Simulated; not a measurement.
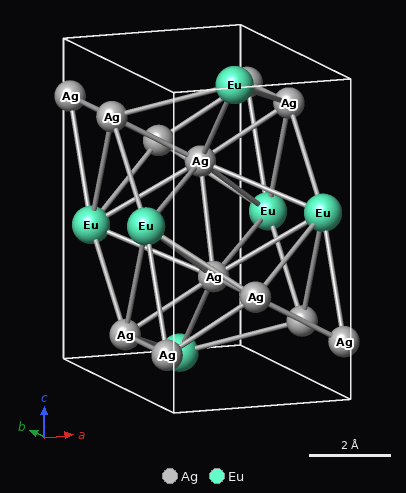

The crystal in a ball-and-stick representation, seen slightly off an axis. The lines enclose the conventional unit cell; boundary atoms appear with their images. Cell: a = 4.73 Å, b = 7.45 Å, c = 8.12 Å, α = 90.00°, β = 90.00°, γ = 90.00°.

About the cell: it is a structure as deposited in the Crystallography Open Database, scaled to 96.7 % of the listed volume, and it is unrelaxed. It was run through an electronic-structure code as a DFT input.

Q: What is this?

A: It has the composition EuAg$_{2}$. It is body-centred orthorhombic, space group Imma (No. 74). Counting shared atoms by their share gives 4 Eu, 8 Ag, or 12 atoms. The coordination shell of Ag holds six Eu and four Ag (about 3.2 to 3.5 Å to Eu, 2.7 to 2.9 Å to Ag). Each Eu atom is coordinated by twelve Ag at about 3.2 to 3.5 Å. The bonds build a three-dimensional framework.

Run with DFT, PAW plane waves, PBE and these settings: plane waves up to 420 eV, k-points about 0.31 Å⁻¹ apart, Gaussian smearing of 0.08 eV, collinear spins.

Q: Which atoms carry magnetic moments in this run, and how do they order?

A: The state reached is ferromagnetic. Sizes: Eu 6.8 μB; net moment 14.1 μB in the run's cell of 6 atoms.

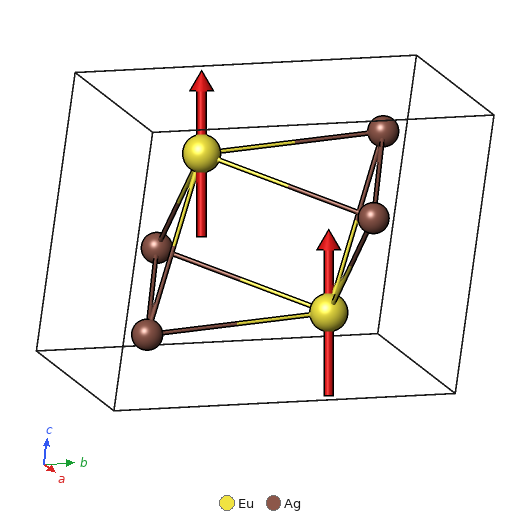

Site moments above 0.25 μB as arrows, small induced ones on non-metal atoms left out (red along the largest or up, blue against, purple across). The run's cell of 6 atoms is drawn in a reduced setting, so axes and origin can differ from the first picture.

Q: Is it conducting or gapped at this level?

A: No gap: in this calculation bands cross the Fermi level.

Q: What are the atomic charges by Bader's partition?

A: Eu +1.24 e; Ag -0.62 e.

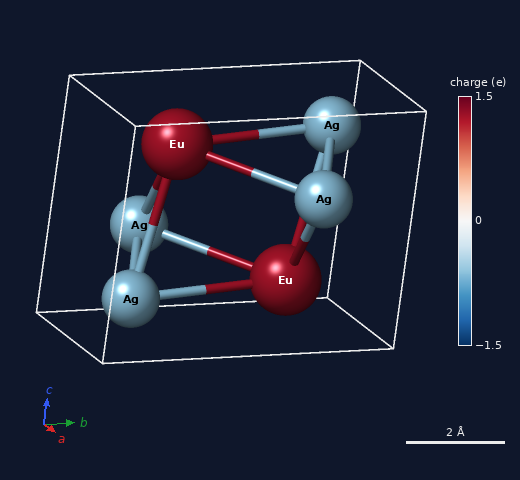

The atoms coloured by those charges. The run's cell of 6 atoms is drawn in a reduced setting, so axes and origin can differ from the first picture.

Q: Has the structure come to rest?

A: No. The largest force is 0.60 eV/Å, on Ag. The pressure is 2.9 GPa, so the cell would expand. The stress isn't hydrostatic: its largest component is 4.7 GPa in size.

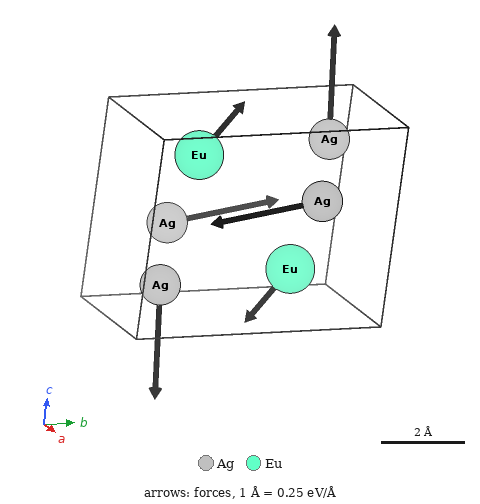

The forces as arrows. The run's cell of 6 atoms is drawn in a reduced setting, so axes and origin can differ from the first picture.

The run behind this (6 atoms in its input) took 2 min on one thread of Arm Neoverse V2. Command: `dft run input.yaml --threads 1 --pin off --max-ram 2560MiB --backend cpu --events-out ev --progress --plain --runs-dir out`. The host was shared, and the program was a development build.
